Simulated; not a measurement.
## Mo₁₇Te₃₆: geometry relaxation (part 1 of 4)

System: Mo₁₇Te₃₆ (defect cell, 53 atoms in the cell).
Method: DFT PBE, scalar-relativistic, plane waves, PAW.

The structure derives from an entry of the Crystallography Open Database. The run did not end well.

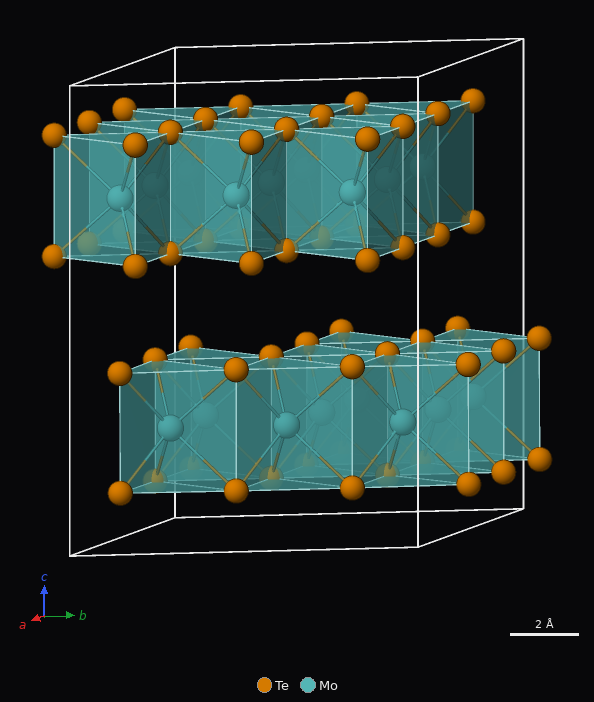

*The input geometry (polyhedral view of the cell of the calculation, seen slightly off an axis; polyhedra are completed across the faces of the cell). An atom can appear more than once, as a periodic image.*

### Input
```yaml
crystal:
  lattice:
    - [10.5546, 0.0, 0.0]
    - [-5.2773, 9.140552, 0.0]
    - [0.0, 0.0, 13.9736]
  atoms:
    - { symbol: Te, position: [0.111111, 0.222222, 0.621] }
    - { symbol: Te, position: [0.111111, 0.555556, 0.621] }
    - { symbol: Te, position: [0.111111, 0.888889, 0.621] }
    - { symbol: Te, position: [0.444444, 0.222222, 0.621] }
    - { symbol: Te, position: [0.444444, 0.555556, 0.621] }
    - { symbol: Te, position: [0.444444, 0.888889, 0.621] }
    - { symbol: Te, position: [0.777778, 0.222222, 0.621] }
    - { symbol: Te, position: [0.777778, 0.555556, 0.621] }
    - { symbol: Te, position: [0.777778, 0.888889, 0.621] }
    - { symbol: Te, position: [0.2275937759, 0.1155636476, 0.1213339309], spin: 0.5 }
    - { symbol: Te, position: [0.2247995397, 0.4449866965, 0.1218826109], spin: 0.5 }
    - { symbol: Te, position: [0.222222, 0.777778, 0.121] }
    - { symbol: Te, position: [0.555556, 0.111111, 0.121] }
    - { symbol: Te, position: [0.555556, 0.444444, 0.121] }
    - { symbol: Te, position: [0.555556, 0.777778, 0.121] }
    - { symbol: Te, position: [0.8911085174, 0.1126984413, 0.1225392179], spin: 0.5 }
    - { symbol: Te, position: [0.888889, 0.444444, 0.121] }
    - { symbol: Te, position: [0.888889, 0.777778, 0.121] }
    - { symbol: Te, position: [0.111111, 0.222222, 0.879] }
    - { symbol: Te, position: [0.111111, 0.555556, 0.879] }
    - { symbol: Te, position: [0.111111, 0.888889, 0.879] }
    - { symbol: Te, position: [0.444444, 0.222222, 0.879] }
    - { symbol: Te, position: [0.444444, 0.555556, 0.879] }
    - { symbol: Te, position: [0.444444, 0.888889, 0.879] }
    - { symbol: Te, position: [0.777778, 0.222222, 0.879] }
    - { symbol: Te, position: [0.777778, 0.555556, 0.879] }
    - { symbol: Te, position: [0.777778, 0.888889, 0.879] }
    - { symbol: Te, position: [0.2214494093, 0.1122710913, 0.3786758621], spin: 0.5 }
    - { symbol: Te, position: [0.2209671506, 0.4457076452, 0.3791434205], spin: 0.5 }
    - { symbol: Te, position: [0.222222, 0.777778, 0.379] }
    - { symbol: Te, position: [0.555556, 0.111111, 0.379] }
    - { symbol: Te, position: [0.555556, 0.444444, 0.379] }
    - { symbol: Te, position: [0.555556, 0.777778, 0.379] }
    - { symbol: Te, position: [0.8857196238, 0.1093277078, 0.3770471184], spin: 0.5 }
    - { symbol: Te, position: [0.888889, 0.444444, 0.379] }
    - { symbol: Te, position: [0.888889, 0.777778, 0.379] }
    - { symbol: Mo, position: [0.111111, 0.555556, 0.25] }
    - { symbol: Mo, position: [0.111111, 0.888889, 0.25] }
    - { symbol: Mo, position: [0.444444, 0.222222, 0.25] }
    - { symbol: Mo, position: [0.444444, 0.555556, 0.25] }
    - { symbol: Mo, position: [0.444444, 0.888889, 0.25] }
    - { symbol: Mo, position: [0.777778, 0.222222, 0.25] }
    - { symbol: Mo, position: [0.777778, 0.555556, 0.25] }
    - { symbol: Mo, position: [0.777778, 0.888889, 0.25] }
    - { symbol: Mo, position: [0.222222, 0.111111, 0.75] }
    - { symbol: Mo, position: [0.222222, 0.444444, 0.75] }
    - { symbol: Mo, position: [0.222222, 0.777778, 0.75] }
    - { symbol: Mo, position: [0.555556, 0.111111, 0.75] }
    - { symbol: Mo, position: [0.555556, 0.444444, 0.75] }
    - { symbol: Mo, position: [0.555556, 0.777778, 0.75] }
    - { symbol: Mo, position: [0.888889, 0.111111, 0.75] }
    - { symbol: Mo, position: [0.888889, 0.444444, 0.75] }
    - { symbol: Mo, position: [0.888889, 0.777778, 0.75] }
magnetization:
  spin_polarized: true
basis:
  ecutwfc: 420
  fft_grid_basis: typed
kpoints:
  mp_grid: { grid: [3, 3, 1] }
hamiltonian:
  xc: pbe
  pseudopotentials: { kind: paw }
scf:
  occupations: { method: gaussian, width: 0.05 }
output:
  forces: true
  stress: false
  eigenvalues: false
  bader: false
  write_density: false
  volumetric_format: npy
  populations: true
relax:
  adjacent_minimum: "off"
  max_steps: 30
  f_tol: 0.05
```

Run on 8 threads of Arm Neoverse V1, 24 GiB of memory available, shared host.

Command:
```bash
dft run input.yaml --threads 8 --pin off --max-ram 16384MiB --backend cpu --events-out ev --progress --plain --runs-dir out
```

### Output
```
settings of this run that can trade accuracy for cost: output.eigenvalues: false. Do not mix this run's numbers with those of runs without the same settings; the input reference describes each key
Engine: dft, aarch64-unknown-linux-gnu
Pseudopotentials: kind: paw
Pseudopotential: Te, paw, valence charge 16, recommended cutoff 420 eV (normal), Te.paw
Pseudopotential: Mo, paw, valence charge 14, recommended cutoff 420 eV (normal), Mo.paw
Functional definition: PBE
  parameter kappa = 0.804
  parameter beta = 0.06672455060314922
  exchange = pbe_x(kappa = kappa, mu = beta*pi^2/3)
  correlation = pbe_c(beta = beta)
Crystal: 53 atoms, lattice volume = 1348.101 Å³
Basis set: ecut = 420 eV, 26369 PW (Γ), exchange–correlation on 144×144×192 points (8 copies of the dense FFT grid, shifted against one another)
Bands: 491, of which v1, the nominal top of the filled ones, is band 407 counted from 1 (406 counted from 0)
Symmetry: 1 space group operations
Space group: P1 (ITA 1), of the structure as read, at distance tolerance 1.1e-4 Å
Magnetic group: BNS 1.1 (UNI 1), of the structure as read, at distance tolerance 1.1e-4 Å
k-points: 5 of 9 (time reversal used)
Non-local potential: Te, projectors of the file, l = 0: 2, l = 1: 2, l = 2: 2, l = 3: 2
Non-local potential: Mo, projectors of the file, l = 0: 3, l = 1: 2, l = 2: 2, l = 3: 1
PAW form: soft (Blöchl's): semilocal exchange-correlation on the pseudo side does not see the compensation charge
PAW one-centre angular grid: Te, 590 points (default); XC on 64 Gauss nodes
PAW one-centre angular grid: Mo, 590 points (default); XC on 64 Gauss nodes
Initial density: superposition of atomic densities (chi_scale 0.1, normalization cell)
Starting moments: Σ|m| = 3 μB on 6 of 53 sites
Initial wavefunctions: pseudopotential atomic-orbital guess
Functional: x = pbe(κ = 0.804, μ = 0.2195149727645171), c = pbe(β = 0.06672455060314922)
SCF iter   1: F=—  HF=-335549.880941 eV  |F-HF|=—  |Δ(HF+E_count)|=         —  Δρ=2.40e-2 (↑2.31e-2 ↓2.40e-2)  dr2=3.93e1  dr2_m=5.49e-2  M=2.252 μB ∫|m|=2.301 μB  β_m=0.30  ethr=3.10e-3  ⟨swp⟩=6.0  Hψ=17859  notcnv=0  defer=8
Mixer restart at iter 1: flushing history
preconditioner: auto → Kerker (q_TF=auto, 2.508 Å⁻¹)  [metal: Δε(μ)=0.038 eV  Ē_g=7.551 eV  σ=0.050 eV  W_gap=0.38  n_scr=340 (ndim 8)  ℏωp=18.0 eV  f_vac=0.008  D(μ)=35.43/eV (n_scr^D=236)]
spin=Collinear: Kerker preconditioning applied to the charge; magnetization (m = ρ↑ − ρ↓) channel mixes plain (no charge-response kernel on spin).
SCF iter   2: F=—  HF=-335544.389538 eV  |F-HF|=—  |Δ(HF+E_count)|=    5.49e0  Δρ=1.43e-2 (↑1.38e-2 ↓1.43e-2)  dr2=1.59e1  dr2_m=3.56e-2  M=2.201 μB ∫|m|=2.238 μB  β_m=0.47  ethr=3.10e-3  ⟨swp⟩=2.0  Hψ=6172  notcnv=0  defer=759
SCF iter   3: F=—  HF=-335541.725435 eV  |F-HF|=—  |Δ(HF+E_count)|=    2.66e0  Δρ=6.55e-3 (↑6.51e-3 ↓6.55e-3)  dr2=8.09e0  dr2_m=1.25e-2  M=2.140 μB ∫|m|=2.163 μB  β_m=0.73  ethr=1.95e-3  ⟨swp⟩=2.0  Hψ=5894  notcnv=0  defer=759
SCF iter   4: F=—  HF=-335540.482074 eV  |F-HF|=—  |Δ(HF+E_count)|=    1.24e0  Δρ=3.19e-3 (↑3.13e-3 ↓3.19e-3)  dr2=1.67e0  dr2_m=6.46e-3  M=1.995 μB ∫|m|=2.049 μB  β_m=0.69  ethr=9.94e-4  ⟨swp⟩=2.0  Hψ=6261  notcnv=0  defer=759
SCF iter   5: F=—  HF=-335540.327512 eV  |F-HF|=—  |Δ(HF+E_count)|=   1.55e-1  Δρ=1.96e-3 (↑1.91e-3 ↓1.96e-3)  dr2=5.88e-1  dr2_m=3.91e-3  M=1.962 μB ∫|m|=2.063 μB  β_m=0.72  ethr=2.05e-4  ⟨swp⟩=2.6  Hψ=5970  notcnv=0  defer=751
SCF iter   6: F=—  HF=-335540.300462 eV  |F-HF|=—  |Δ(HF+E_count)|=   2.70e-2  Δρ=1.02e-3 (↑9.47e-4 ↓1.02e-3)  dr2=1.87e-1  dr2_m=1.68e-3  M=2.060 μB ∫|m|=2.200 μB  β_m=0.74  ethr=7.22e-5  ⟨swp⟩=2.0  Hψ=5572  notcnv=0  defer=751
preconditioner: auto → Resta (q_TF=auto, 2.508 Å⁻¹)  ε∞=7.2  [insulator: Δε(μ)=0.053 eV  Ē_g=7.260 eV  σ=0.050 eV  W_gap=0.54  n_scr=340 (ndim 8)  ℏωp=18.0 eV  f_vac=0.013  D(μ)=14.29/eV (n_scr^D=60)  ε∞_Penn≈7.2]
spin=Collinear: Resta preconditioning applied to the charge; magnetization (m = ρ↑ − ρ↓) channel mixes plain (no charge-response kernel on spin).
SCF iter   7: F=—  HF=-335540.300513 eV  |F-HF|=—  |Δ(HF+E_count)|=         —  Δρ=1.14e-3 (↑1.14e-3 ↓9.78e-4)  dr2=1.92e-1  dr2_m=5.56e-4  M=2.139 μB ∫|m|=2.320 μB  β_m=0.74  ethr=2.29e-5  ⟨swp⟩=2.2  Hψ=7076  notcnv=0  defer=751
SCF iter   8: F=—  HF=-335540.304408 eV  |F-HF|=—  |Δ(HF+E_count)|=   3.90e-3  Δρ=1.01e-3 (↑1.01e-3 ↓9.54e-4)  dr2=1.76e-1  dr2_m=1.29e-4  M=2.175 μB ∫|m|=2.411 μB  β_m=0.55  ethr=2.29e-5  ⟨swp⟩=2.0  Hψ=7597  notcnv=0  defer=751
SCF iter   9: F=—  HF=-335540.294298 eV  |F-HF|=—  |Δ(HF+E_count)|=   1.01e-2  Δρ=3.39e-4 (↑3.39e-4 ↓3.38e-4)  dr2=1.95e-2  dr2_m=4.86e-5  M=2.182 μB ∫|m|=2.415 μB  β_m=0.60  ethr=2.16e-5  ⟨swp⟩=1.6  Hψ=4918  notcnv=0  defer=751
SCF iter  10: F=—  HF=-335540.293303 eV  |F-HF|=—  |Δ(HF+E_count)|=   9.95e-4  Δρ=1.34e-4 (↑1.34e-4 ↓1.21e-4)  dr2=1.98e-3  dr2_m=2.79e-5  M=2.185 μB ∫|m|=2.419 μB  β_m=0.73  ethr=2.40e-6  ⟨swp⟩=1.9  Hψ=5004  notcnv=0  defer=751
SCF iter  11: F=—  HF=-335540.293893 eV  |F-HF|=—  |Δ(HF+E_count)|=   5.89e-4  Δρ=1.72e-4 (↑1.69e-4 ↓1.72e-4)  dr2=5.13e-3  dr2_m=8.54e-6  M=2.193 μB ∫|m|=2.434 μB  β_m=0.73  ethr=2.43e-7  ⟨swp⟩=2.0  Hψ=8941  notcnv=0  defer=751
SCF iter  12: F=—  HF=-335540.293618 eV  |F-HF|=—  |Δ(HF+E_count)|=   2.75e-4  Δρ=4.13e-5 (↑3.98e-5 ↓4.13e-5)  dr2=2.19e-4  dr2_m=1.85e-6  M=2.196 μB ∫|m|=2.442 μB  β_m=0.67  ethr=2.43e-7  ⟨swp⟩=2.0  Hψ=6773  notcnv=0  defer=751
SCF iter  13: F=—  HF=-335540.293629 eV  |F-HF|=—  |Δ(HF+E_count)|=   1.12e-5  Δρ=2.36e-5 (↑2.36e-5 ↓1.88e-5)  dr2=7.41e-5  dr2_m=5.68e-7  M=2.197 μB ∫|m|=2.445 μB  β_m=0.62  ethr=2.69e-8  ⟨swp⟩=2.0  Hψ=6036  notcnv=0  defer=751
SCF iter  14: F=-335540.293591 eV  HF=-335540.293641 eV  |F-HF|=4.98e-5  |Δ(HF+E_count)|=   1.11e-5  Δρ=1.84e-5 (↑1.79e-5 ↓1.84e-5)  dr2=5.70e-5  dr2_m=3.58e-7  M=2.197 μB ∫|m|=2.446 μB  ethr=7.68e-9  ⟨swp⟩=1.5  Hψ=10524  notcnv=0
SCF 1 converged in 14 iterations: F = -335540.293591 eV  dr2 = 5.70e-5
  greatest PAW one-centre occupation: 0.998 electrons in one spin orbital (limit 2), on the Mo atom at site 38 (counted from 0), in its partial waves of l = 0
relax step   1: F+E_penalty+E_count = -335540.29359085 eV  Δ(F+E_penalty+E_count) = +0.000e0 eV  max|allowed force component| = 4.829e-1 eV/Å  Δτ_max = 0.0000 Å  (14 SCF iters, dr2 threshold 6.25e-5 eV, accepted)
Initial density: handed on by an earlier stage of this run
Starting moments: Σ|m| = 3 μB on 6 of 53 sites; this step starts from the density that it was given
Initial wavefunctions: those handed on with the density
iter 1 solved again at ethr=5.48e-5 eV; its pass at ethr=3.10e-3 eV (dr2=4.46e-1 eV) is discarded
```

The run behind this (53 atoms in its input) was stopped at its time limit after 57 min of wall time on 8 threads of Arm Neoverse V1. The machine was shared, so the time is rough. The program was a development build.
